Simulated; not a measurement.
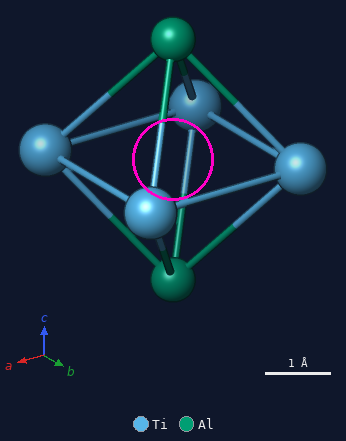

Perfect TiAl. A ball-and-stick model of the atoms within 3.3 Å of one point, seen from a free direction.

Method: DFT PBE, scalar-relativistic, plane waves, PAW. (plane-wave cutoff 420 eV; k-point mesh 7 × 7 × 7; occupations gaussian; smearing width 0.1 eV; no spin polarisation) The cell is small and the k-mesh coarse, so the numbers are rough. The axes drawn are those of the host's conventional cell.

An extra oxygen atom is put between the host's atoms (an interstitial) at the ringed place, in charge state 0. The supercell has 8 sites, and the atoms are relaxed at the host's cell.

Q: Predict the relaxed surroundings of the defect.

A: The O atom starts with 4 Ti at 2.00 Å, 2 Al at 2.04 Å around its place and ends with 4 Ti at 2.05 Å, 2 Al at 2.14 Å. Of the host's atoms, an aluminium atom moves furthest from its site, by 0.10 Å. Relaxing the atoms from the host's sites lowers the energy by 0.28 eV. At a tolerance of 0.02 Å the relaxed supercell has space group I4/mmm.

The relaxed defect, seen from the same direction:

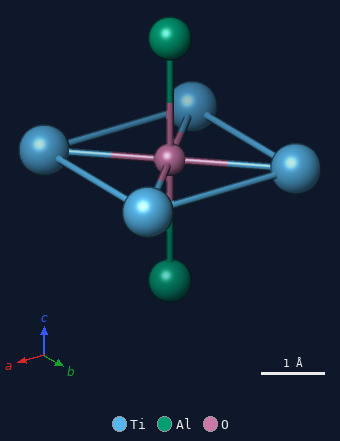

Wall-clock times, where recorded: PBE single point (8 atoms), 4 s; PBE relaxation (9 atoms), 21 s. They ran on 4 threads of Intel Xeon at 2.7 GHz. Launch command: `dft run input.yaml --threads 4 --pin off --max-ram 10240MiB --backend cpu --events-out ev --progress --plain --runs-dir out`. Each time covers all that its run computed. The machines were shared, and the program was a development build.
